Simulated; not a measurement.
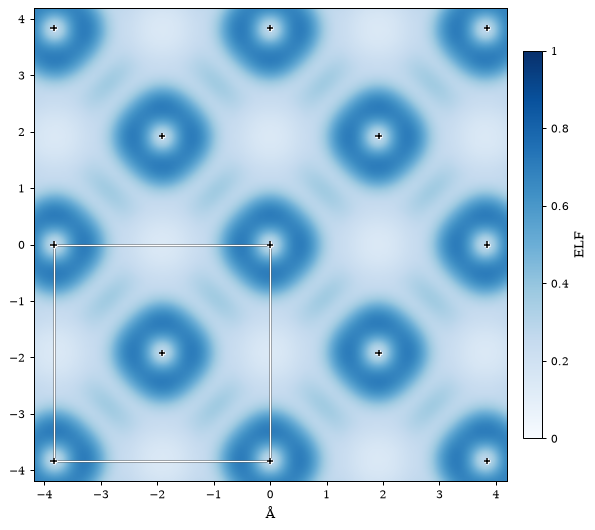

The electron localisation function on a plane through atoms (crosses mark nuclei in the plane).

Theory: DFT, PBE, PAW with the program's default frozen-core files, scalar-relativistic.

Candidates:
A. Ir, a = 3.84 Å, b = 3.84 Å, c = 3.84 Å, α = 90.00°, β = 90.00°, γ = 90.00°. Space group Fm-3m; computed pressure about 9 GPa in this cell; computed without spin polarisation.
B. Ni, a = 2.50 Å, b = 2.50 Å, c = 3.64 Å, α = 90.00°, β = 90.00°, γ = 90.00°. Space group I4/mmm; changed on purpose from its base cell (zz strain of +3 %, PAW files); computed pressure about −8 GPa in this cell; spin-polarised.
C. InSb, a = 5.46 Å, b = 5.83 Å, c = 3.06 Å, α = 90.00°, β = 90.00°, γ = 90.00°. Space group Pmmn; changed on purpose from its base cell (equal xx and yy strain of +2 %, PAW files); not relaxed (largest force 0.6 eV/Å); computed pressure about 13 GPa in this cell.

Q: Which system is this?

A: Candidate A: Ir on the (001) plane of the conventional cell, which holds Ir. Ir–Ir (2.71 Å): the ELF is about 0.35 at the midpoint; no localised pair shows between them.

Time and hardware: 3 timed runs behind this needed 7.6 to 30 s of wall time each, on one thread of Arm Neoverse V1 or Arm Neoverse V2. Launch command of the longest: `dft run input.yaml --threads 1 --pin off --max-ram 4096MiB --backend cpu --events-out ev --progress --plain --runs-dir out`. The hosts were shared with other jobs. The program was a development build.
